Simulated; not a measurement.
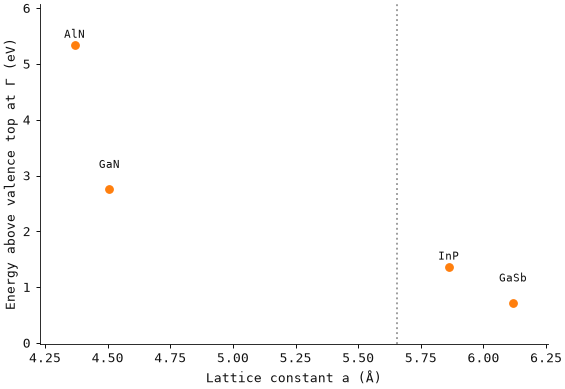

Lowest conduction level at Γ, counted from the valence-band top at Γ, for five zincblende crystals against the lattice constant, each in its database cell. All by the program with HSE03, without spin-orbit coupling, no moments; potentials: built-in PAW.

```csv
compound,a (Å),k mesh,Γ (eV),smallest gap found (eV)
AlN,4.368,5×5×5,5.33,4.33
GaN,4.507,5×5×5,2.76,2.76
InP,5.861,4×4×4,1.36,1.36
GaSb,6.118,4×4×4,0.72,0.72
```

> GaAs (a = 5.654 Å, dotted line) is left out. Estimate its value at Γ.

A straight line through the other values at Γ gives 1.66 eV. The run gives 1.30 eV at Γ, so the line misses by 0.36 eV: a straight line in the lattice constant doesn't capture this level.

> Does the value at Γ follow the lattice constant?

Loosely: it tends to fall by about 2.1 eV per Å (correlation −0.89). More than one element changes from compound to compound, so size isn't the only cause. The lowest value is 0.72 eV (GaSb) and the highest 5.33 eV (AlN).

The k mesh is coarse, so the values aren't converged, least of all with exact exchange. The PAW data sets were made with another functional. Spin-orbit coupling is left out, which matters for Sb, In and As. The usual form of AlN is wurtzite. The usual form of GaN is wurtzite. The cells aren't all at rest for this functional, so they lie at different pressures. In AlN the smallest gap lies off the points plotted.

Time and hardware: 5 timed runs behind this (HSE03 band structure; inputs of 2 atoms) took 1.8 to 6.4 min of wall time each (median 3.3 min), on 2 threads of Intel Xeon at 2.5 GHz (Skylake/Cascade Lake) or Intel Xeon at 2.7 GHz. Launch command: `dft run input.yaml --threads 2 --pin off --max-ram 5632MiB --backend cpu --events-out ev --progress --plain --runs-dir out`. The hosts were shared with other jobs. The program was a development build.
